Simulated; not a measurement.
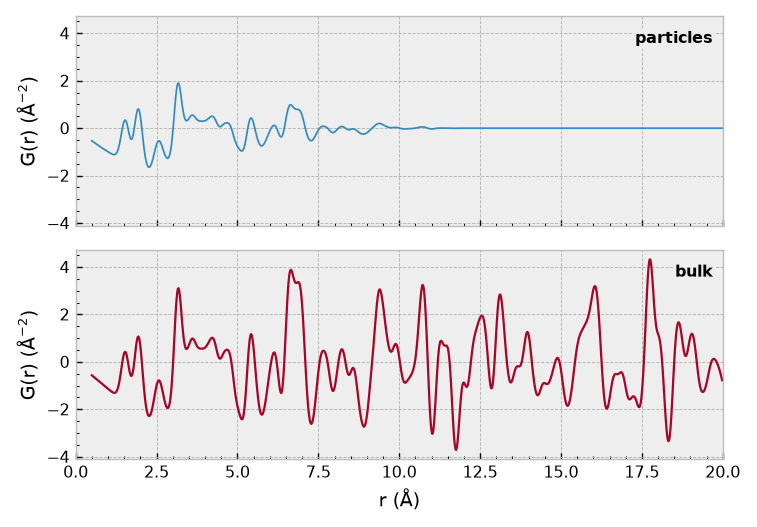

Computed X-ray G(r), with each pair weighted by the product of the atomic numbers (X-ray weights at Q = 0) and a uniform peak width σ = 0.12 Å, for spherical particles of Cu2P2O7 with the bulk structure: the bulk G(r) is multiplied by the envelope of a sphere of diameter D, 1 − 3r/2D + r³/2D³, with no surface relaxation. The number density is 0.0903 atoms per Å³. Basis of the simulation: coordinates from a relaxation with the program, DFT, PAW plane waves, r2scan.

Q: How large are the particles?

A: About 12 Å (1.2 nm): the signal is half of the bulk amplitude at r ≈ 4.2 Å and vanishes at r = D, fading from view somewhat earlier.

Q: Roughly how many atoms does one particle hold?

A: About 82 (number density 0.0903 Å⁻³ times πD³/6).

The run behind this (11 atoms in its input) took 5.3 min (wall time) on 2 threads of Arm Neoverse N1, with a peak memory of 0.8 GiB. The host was shared with other jobs. The program was a development build.
